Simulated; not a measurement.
**Geometry relaxation, with input and output: ZrSe2 (part 1 of 2)**

The run: geometry relaxation of ZrSe2 (P-3m1, 3 atoms in the cell). Method and program: DFT PBE+D3(BJ), scalar-relativistic, plane waves, PAW, no spin polarisation.

The structure derives from an entry of the Crystallography Open Database. Figures and captions count atoms from 1; the log counts them from 0 in places.

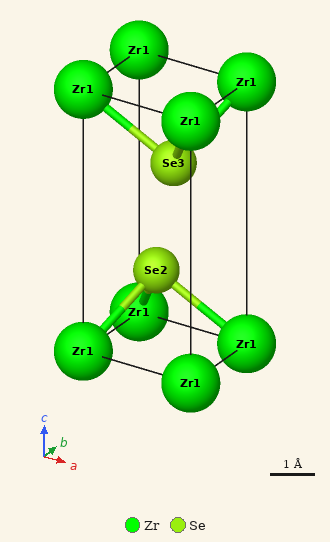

Figure 1. The starting structure (ball-and-stick view of the cell of the calculation, seen slightly off an axis; atoms are numbered from 1 in the order of the input). Near neighbours in the crystal (not all of them lie inside the picture): Zr has 6 Se at 2.68 Å; Se has 3 Zr at 2.68 Å.

**Results in brief**

| quantity | value |
| --- | --- |
| outcome | converged |
| space group (tolerance 0.01 Å) | P-3m1 (164) |
| electrons treated | 44 |
| free energy | −15127.2184 eV |
| Fermi energy | 9.753 eV |
| gap on the k-point mesh | 0.02 eV |
| pressure | 0.00 GPa |
| final volume | 72.97 Å³ |
| largest force (length of the vector) at the end | 0.001 eV/Å |
| final cell | a = 3.736 Å, b = 3.736 Å, c = 6.036 Å, α = 90.00°, β = 90.00°, γ = 120.00° |
| hardware | 2 threads of Intel Xeon @ 2.70GHz, 189 GiB of memory available, shared host |
| wall time | 43 s (CPU time 82 s) |
| peak memory | 0.53 GiB |

**The input**
```yaml
crystal:
  lattice:
    - [3.798, 0.0, 0.0]
    - [-1.899, 3.2891644836, 0.0]
    - [0.0, 0.0, 6.192]
  atoms:
    - { symbol: Zr, position: [0.0, 0.0, 0.0] }
    - { symbol: Se, position: [0.3333333333, 0.6666666667, 0.25] }
    - { symbol: Se, position: [0.6666666667, 0.3333333333, 0.75] }
basis:
  ecutwfc: 420
kpoints:
  mp_grid: { grid: [12, 12, 6] }
hamiltonian:
  xc: pbe
  dispersion: d3bj
scf:
  occupations: { method: gaussian, width: 0.02 }
output:
  forces: true
  stress: true
  eigenvalues: true
relax:
  adjacent_minimum: "off"
  f_tol: 0.005
  max_steps: 80
  cell: { stress_tol: 0.05 }
```

Command:
```bash
dft run input.yaml --threads 2 --pin off --max-ram 5120MiB --backend cpu --events-out ev --progress --plain --runs-dir out
```

**The program's output**
```
Engine: dft, x86_64-unknown-linux-gnu
Pseudopotentials: kind: paw
Pseudopotential: Zr, paw, valence charge 12, recommended cutoff 420 eV (normal), Zr.paw
Pseudopotential: Se, paw, valence charge 16, recommended cutoff 420 eV (normal), Se.paw
Functional definition: PBE
  parameter kappa = 0.804
  parameter beta = 0.06672455060314922
  exchange = pbe_x(kappa = kappa, mu = beta*pi^2/3)
  correlation = pbe_c(beta = beta)
Crystal: 3 atoms, lattice volume = 77.352 Å³
Basis set: ecut = 420 eV, 1521 PW (Γ), exchange–correlation on 54×54×90 points (8 copies of the dense FFT grid, shifted against one another)
Bands: 27, of which v1, the nominal top of the filled ones, is band 22 counted from 1 (21 counted from 0)
Symmetry: 12 space group operations
Space group: P-3m1 (ITA 164), of the structure as read, at distance tolerance 4.3e-5 Å
k-points: 100 of 864
Non-local potential: Zr, projectors of the file, l = 0: 3, l = 1: 2, l = 2: 2, l = 3: 2
Non-local potential: Se, projectors of the file, l = 0: 2, l = 1: 2, l = 2: 3, l = 3: 1
PAW form: soft (Blöchl's): semilocal exchange-correlation on the pseudo side does not see the compensation charge
PAW one-centre angular grid: Zr, 590 points (default); XC on 64 Gauss nodes
PAW one-centre angular grid: Se, 590 points (default); XC on 64 Gauss nodes
Initial density: superposition of atomic densities (neutral atoms: chi_scale 0, normalization atom), corrected by the library's trained network
Initial wavefunctions: pseudopotential atomic-orbital guess
Functional: x = pbe(κ = 0.804, μ = 0.2195149727645171), c = pbe(β = 0.06672455060314922)
SCF iter   1: F=—  HF=-15127.183776 eV  |F-HF|=—  |Δ(HF+E_count)|=         —  Δρ=1.14e-3  dr2=6.71e-4  ethr=1.77e-3  ⟨swp⟩=6.3  Hψ=10756  notcnv=0
preconditioner: auto → Resta (q_TF=auto, 2.483 Å⁻¹)  ε∞=5.6  [insulator: Δε(μ)=0.381 eV  Ē_g=7.894 eV  σ=0.020 eV  W_gap=1.00  n_scr=22 (ndim 8)  ℏωp=16.9 eV  f_vac=0.068  D(μ)=0.00/eV (n_scr^D=0)  ε∞_Penn≈5.6]
SCF iter   2: F=—  HF=-15127.183979 eV  |F-HF|=—  |Δ(HF+E_count)|=   2.03e-4  Δρ=6.41e-4  dr2=2.13e-4  ethr=1.53e-6  ⟨swp⟩=2.1  Hψ=5971  notcnv=0  defer=70
SCF iter   3: F=—  HF=-15127.184201 eV  |F-HF|=—  |Δ(HF+E_count)|=   2.22e-4  Δρ=1.82e-4  dr2=6.16e-5  ethr=4.85e-7  ⟨swp⟩=2.0  Hψ=4828  notcnv=0  defer=74
SCF iter   4: F=—  HF=-15127.184173 eV  |F-HF|=—  |Δ(HF+E_count)|=   2.87e-5  Δρ=8.69e-5  dr2=7.32e-6  ethr=1.40e-7  ⟨swp⟩=2.0  Hψ=4700  notcnv=0  defer=72
SCF iter   5: F=—  HF=-15127.184178 eV  |F-HF|=—  |Δ(HF+E_count)|=   4.82e-6  Δρ=2.46e-5  dr2=6.06e-7  ethr=1.66e-8  ⟨swp⟩=2.0  Hψ=4700  notcnv=0  defer=71
SCF iter   6: F=—  HF=-15127.184178 eV  |F-HF|=—  |Δ(HF+E_count)|=   4.59e-7  Δρ=1.09e-5  dr2=1.59e-7  ethr=1.38e-9  ⟨swp⟩=2.0  Hψ=4700  notcnv=0  defer=70
SCF iter   7: F=-15127.184178 eV  HF=-15127.184178 eV  |F-HF|=3.96e-9  |Δ(HF+E_count)|=   2.95e-8  Δρ=3.08e-6  dr2=8.34e-9  ethr=2.27e-10  ⟨swp⟩=7.2  Hψ=10448  notcnv=0
SCF 1 converged in 7 iterations: F = -15127.184178 eV  dr2 = 8.34e-9
  greatest PAW one-centre occupation: 1.000 electrons in one spin orbital (limit 2), on the Se atom at site 2 (counted from 0), in its partial waves of l = 2
relax step   1: F+E_penalty+E_count = -15127.18417806 eV  Δ(F+E_penalty+E_count) = +0.000e0 eV  max|allowed force component| = 3.010e-1 eV/Å  Δτ_max = 0.0000 Å  P = -0.565 GPa  Ω = 77.352 Å³  (7 SCF iters, dr2 threshold 1.00e-7 eV, accepted)
Crystal: 3 atoms, lattice volume = 70.581 Å³
Basis set: ecut = 420 eV, 1365 PW (Γ), exchange–correlation on 54×54×90 points (8 copies of the dense FFT grid, shifted against one another)
Initial density: handed on by an earlier stage of this run
Initial wavefunctions: those handed on with the density
iter 1 solved again at ethr=2.29e-3 eV; its pass at ethr=3.10e-3 eV (dr2=1.01e0 eV) is discarded
SCF iter   1: F=—  HF=-15127.301148 eV  |F-HF|=—  |Δ(HF+E_count)|=         —  Δρ=2.03e-2  dr2=1.01e0  ethr=2.29e-3  ⟨swp⟩=1.0  Hψ=13603  notcnv=0
preconditioner: auto → LDOS  [insulator: Δε(μ)=0.032 eV  Ē_g=7.759 eV  σ=0.020 eV  W_gap=0.60  n_scr=22 (ndim 8)  ℏωp=17.7 eV  f_vac=0.013  D(μ)=0.85/eV (n_scr^D=2)  ε∞_Penn≈6.2  β→1.0]
SCF iter   2: F=—  HF=-15127.568604 eV  |F-HF|=—  |Δ(HF+E_count)|=   2.67e-1  Δρ=2.74e-2  dr2=2.46e0  ethr=2.29e-3  ⟨swp⟩=3.8  Hψ=5482  notcnv=0  recentre
preconditioner: auto → Resta (q_TF=auto, 2.522 Å⁻¹)  ε∞=5.5  [insulator: Δε(μ)=0.116 eV  Ē_g=8.339 eV  σ=0.020 eV  W_gap=1.00  n_scr=22 (ndim 8)  ℏωp=17.7 eV  f_vac=0.018  D(μ)=0.00/eV (n_scr^D=0)  ε∞_Penn≈5.5  β→0.5]
SCF iter   3: F=—  HF=-15127.129881 eV  |F-HF|=—  |Δ(HF+E_count)|=   4.39e-1  Δρ=3.82e-3  dr2=5.53e-3  ethr=2.29e-3  ⟨swp⟩=2.7  Hψ=4279  notcnv=0  defer=72
SCF iter   4: F=—  HF=-15127.130614 eV  |F-HF|=—  |Δ(HF+E_count)|=   7.33e-4  Δρ=1.51e-3  dr2=5.20e-3  ethr=1.26e-5  ⟨swp⟩=2.8  Hψ=5046  notcnv=0  defer=90
SCF iter   5: F=—  HF=-15127.129954 eV  |F-HF|=—  |Δ(HF+E_count)|=   6.60e-4  Δρ=5.31e-4  dr2=4.08e-4  ethr=1.18e-5  ⟨swp⟩=2.0  Hψ=3379  notcnv=0  defer=90
SCF iter   6: F=—  HF=-15127.129907 eV  |F-HF|=—  |Δ(HF+E_count)|=   4.70e-5  Δρ=1.17e-4  dr2=1.75e-5  ethr=9.28e-7  ⟨swp⟩=2.1  Hψ=3308  notcnv=0  defer=90
SCF iter   7: F=—  HF=-15127.129904 eV  |F-HF|=—  |Δ(HF+E_count)|=   3.80e-6  Δρ=6.26e-5  dr2=5.86e-6  ethr=3.99e-8  ⟨swp⟩=2.0  Hψ=4428  notcnv=0  defer=90
SCF iter   8: F=-15127.129903 eV  HF=-15127.129903 eV  |F-HF|=7.88e-8  |Δ(HF+E_count)|=   8.18e-7  Δρ=1.32e-5  dr2=1.61e-7  ethr=6.82e-10  ⟨swp⟩=7.2  Hψ=12898  notcnv=0
SCF 2 converged in 8 iterations: F = -15127.129903 eV  dr2 = 1.61e-7
relax step   2: F+E_penalty+E_count = -15127.12990287 eV  Δ(F+E_penalty+E_count) = +5.428e-2 eV  max|allowed force component| = 8.548e-1 eV/Å  Δτ_max = 0.1940 Å  P = -1.937 GPa  Ω = 70.581 Å³  energy of the carried Pulay correction = +7.110e-4 eV  (8 SCF iters, dr2 threshold 3.00e-7 eV, rejected (line search))
Crystal: 3 atoms, lattice volume = 73.460 Å³
Basis set: ecut = 420 eV, 1437 PW (Γ), exchange–correlation on 54×54×90 points (8 copies of the dense FFT grid, shifted against one another)
iter 1 solved again at ethr=5.19e-4 eV; its pass at ethr=3.10e-3 eV (dr2=2.29e-1 eV) is discarded
SCF iter   1: F=—  HF=-15127.263801 eV  |F-HF|=—  |Δ(HF+E_count)|=         —  Δρ=1.05e-2  dr2=2.29e-1  ethr=5.19e-4  ⟨swp⟩=1.0  Hψ=13511  notcnv=0
preconditioner: auto → Resta (q_TF=auto, 2.505 Å⁻¹)  ε∞=5.6  [insulator: Δε(μ)=0.221 eV  Ē_g=8.078 eV  σ=0.020 eV  W_gap=1.00  n_scr=22 (ndim 8)  ℏωp=17.3 eV  f_vac=0.039  D(μ)=0.00/eV (n_scr^D=0)  ε∞_Penn≈5.6]
SCF iter   2: F=—  HF=-15127.221335 eV  |F-HF|=—  |Δ(HF+E_count)|=   4.25e-2  Δρ=3.92e-3  dr2=1.40e-2  ethr=5.19e-4  ⟨swp⟩=2.0  Hψ=3718  notcnv=0
SCF iter   3: F=—  HF=-15127.218228 eV  |F-HF|=—  |Δ(HF+E_count)|=   3.11e-3  Δρ=1.60e-3  dr2=2.75e-3  ethr=3.18e-5  ⟨swp⟩=2.9  Hψ=5145  notcnv=0
SCF iter   4: F=—  HF=-15127.218298 eV  |F-HF|=—  |Δ(HF+E_count)|=   6.91e-5  Δρ=6.14e-4  dr2=3.62e-4  ethr=6.26e-6  ⟨swp⟩=2.9  Hψ=5271  notcnv=0
SCF iter   5: F=—  HF=-15127.218405 eV  |F-HF|=—  |Δ(HF+E_count)|=   1.08e-4  Δρ=1.93e-4  dr2=4.20e-5  ethr=8.23e-7  ⟨swp⟩=3.0  Hψ=4525  notcnv=0
SCF iter   6: F=—  HF=-15127.218424 eV  |F-HF|=—  |Δ(HF+E_count)|=   1.84e-5  Δρ=6.17e-5  dr2=3.94e-6  ethr=9.55e-8  ⟨swp⟩=2.0  Hψ=4800  notcnv=0
SCF iter   7: F=—  HF=-15127.218429 eV  |F-HF|=—  |Δ(HF+E_count)|=   5.20e-6  Δρ=1.14e-5  dr2=1.10e-7  ethr=8.96e-9  ⟨swp⟩=2.0  Hψ=3500  notcnv=0
SCF iter   8: F=—  HF=-15127.218429 eV  |F-HF|=—  |Δ(HF+E_count)|=   2.39e-7  Δρ=3.23e-6  dr2=1.28e-8  ethr=2.51e-10  ⟨swp⟩=2.0  Hψ=3500  notcnv=0
SCF iter   9: F=—  HF=-15127.218429 eV  |F-HF|=—  |Δ(HF+E_count)|=   2.59e-8  Δρ=7.45e-7  dr2=5.81e-10  ethr=2.90e-11  ⟨swp⟩=2.0  Hψ=3500  notcnv=0
SCF iter  10: F=-15127.218429 eV  HF=-15127.218429 eV  |F-HF|=3.64e-11  |Δ(HF+E_count)|=  9.71e-10  Δρ=1.83e-7  dr2=2.57e-11  ethr=1.00e-12  ⟨swp⟩=4.7  Hψ=13276  notcnv=0
SCF 3 converged in 10 iterations: F = -15127.218429 eV  dr2 = 2.57e-11
relax step   3: F+E_penalty+E_count = -15127.21842903 eV  Δ(F+E_penalty+E_count) = -3.425e-2 eV  max|allowed force component| = 1.713e-2 eV/Å  Δτ_max = 0.0854 Å  P = -0.288 GPa  Ω = 73.460 Å³  energy of the carried Pulay correction = +4.009e-4 eV  (10 SCF iters, accepted)
Crystal: 3 atoms, lattice volume = 72.970 Å³
Basis set: ecut = 420 eV, 1413 PW (Γ), exchange–correlation on 54×54×90 points (8 copies of the dense FFT grid, shifted against one another)
iter 1 solved again at ethr=5.34e-6 eV; its pass at ethr=3.10e-3 eV (dr2=2.35e-3 eV) is discarded
SCF iter   1: F=—  HF=-15127.219259 eV  |F-HF|=—  |Δ(HF+E_count)|=         —  Δρ=9.53e-4  dr2=2.42e-3  ethr=5.34e-6  ⟨swp⟩=1.1  Hψ=11013  notcnv=0
preconditioner: auto → Resta (q_TF=auto, 2.508 Å⁻¹)  ε∞=5.8  [insulator: Δε(μ)=0.057 eV  Ē_g=7.978 eV  σ=0.020 eV  W_gap=0.67  n_scr=22 (ndim 8)  ℏωp=17.4 eV  f_vac=0.027  D(μ)=0.21/eV (n_scr^D=0)  ε∞_Penn≈5.8]
SCF iter   2: F=—  HF=-15127.218842 eV  |F-HF|=—  |Δ(HF+E_count)|=   4.18e-4  Δρ=3.33e-4  dr2=1.17e-4  ethr=5.34e-6  ⟨swp⟩=2.0  Hψ=3712  notcnv=0
SCF iter   3: F=—  HF=-15127.218816 eV  |F-HF|=—  |Δ(HF+E_count)|=   2.57e-5  Δρ=1.45e-4  dr2=2.78e-5  ethr=2.66e-7  ⟨swp⟩=2.1  Hψ=3478  notcnv=0
SCF iter   4: F=—  HF=-15127.218814 eV  |F-HF|=—  |Δ(HF+E_count)|=   1.65e-6  Δρ=5.17e-5  dr2=2.85e-6  ethr=6.31e-8  ⟨swp⟩=3.0  Hψ=4794  notcnv=0
SCF iter   5: F=—  HF=-15127.218815 eV  |F-HF|=—  |Δ(HF+E_count)|=   8.84e-7  Δρ=2.15e-5  dr2=5.07e-7  ethr=6.47e-9  ⟨swp⟩=2.2  Hψ=3740  notcnv=0
SCF iter   6: F=-15127.218816 eV  HF=-15127.218815 eV  |F-HF|=4.71e-8  |Δ(HF+E_count)|=   3.37e-7  Δρ=5.88e-6  dr2=3.15e-8  ethr=5.01e-10  ⟨swp⟩=5.1  Hψ=10811  notcnv=0
SCF 4 converged in 6 iterations: F = -15127.218816 eV  dr2 = 3.15e-8
relax step   4: F+E_penalty+E_count = -15127.21881552 eV  Δ(F+E_penalty+E_count) = -3.865e-4 eV  max|allowed force component| = 1.038e-2 eV/Å  Δτ_max = 0.0069 Å  P = -0.043 GPa  Ω = 72.970 Å³  energy of the carried Pulay correction = +4.528e-4 eV  (6 SCF iters, dr2 threshold 2.21e-7 eV, accepted)
Crystal: 3 atoms, lattice volume = 72.972 Å³
iter 1 solved again at ethr=5.42e-9 eV; its pass at ethr=3.10e-3 eV (dr2=2.39e-6 eV) is discarded
SCF iter   1: F=—  HF=-15127.218825 eV  |F-HF|=—  |Δ(HF+E_count)|=         —  Δρ=6.06e-5  dr2=2.31e-6  ethr=5.42e-9  ⟨swp⟩=2.0  Hψ=10869  notcnv=0
preconditioner: auto → Resta (q_TF=auto, 2.508 Å⁻¹)  ε∞=5.7  [insulator: Δε(μ)=0.024 eV  Ē_g=7.991 eV  σ=0.020 eV  W_gap=0.57  n_scr=22 (ndim 8)  ℏωp=17.4 eV  f_vac=0.029  D(μ)=0.15/eV (n_scr^D=0)  ε∞_Penn≈5.7]
SCF iter   2: F=—  HF=-15127.218825 eV  |F-HF|=—  |Δ(HF+E_count)|=   6.79e-7  Δρ=2.86e-5  dr2=4.48e-7  ethr=5.25e-9  ⟨swp⟩=2.0  Hψ=3270  notcnv=0
SCF iter   3: F=—  HF=-15127.218825 eV  |F-HF|=—  |Δ(HF+E_count)|=   6.64e-8  Δρ=7.00e-6  dr2=4.91e-8  ethr=1.02e-9  ⟨swp⟩=2.0  Hψ=4800  notcnv=0
SCF iter   4: F=—  HF=-15127.218825 eV  |F-HF|=—  |Δ(HF+E_count)|=   5.15e-9  Δρ=3.31e-6  dr2=1.03e-8  ethr=2.16e-11  ⟨swp⟩=4.5  Hψ=9757  notcnv=0
SCF iter   5: F=-15127.218825 eV  HF=-15127.218825 eV  |F-HF|=1.53e-10  |Δ(HF+E_count)|=   1.38e-9  Δρ=9.45e-7  dr2=9.78e-10  ethr=2.16e-11  ⟨swp⟩=4.0  Hψ=8885  notcnv=0
SCF 5 converged in 5 iterations: F = -15127.218825 eV  dr2 = 9.78e-10
relax step   5: F+E_penalty+E_count = -15127.21882533 eV  Δ(F+E_penalty+E_count) = -9.809e-6 eV  max|allowed force component| = 7.739e-4 eV/Å  Δτ_max = 0.0009 Å  P = -0.001 GPa  Ω = 72.972 Å³  energy of the carried Pulay correction = +4.527e-4 eV  (5 SCF iters, dr2 threshold 9.51e-9 eV, accepted)
Basis set: ecut = 420 eV, 1413 PW (Γ), exchange–correlation on 50×50×90 points (8 copies of the dense FFT grid, shifted against one another)
Initial wavefunctions: pseudopotential atomic-orbital guess (no wavefunctions were taken with the density)
iter 1 solved again at ethr=6.09e-8 eV; its pass at ethr=3.10e-3 eV (dr2=2.68e-5 eV) is discarded
```
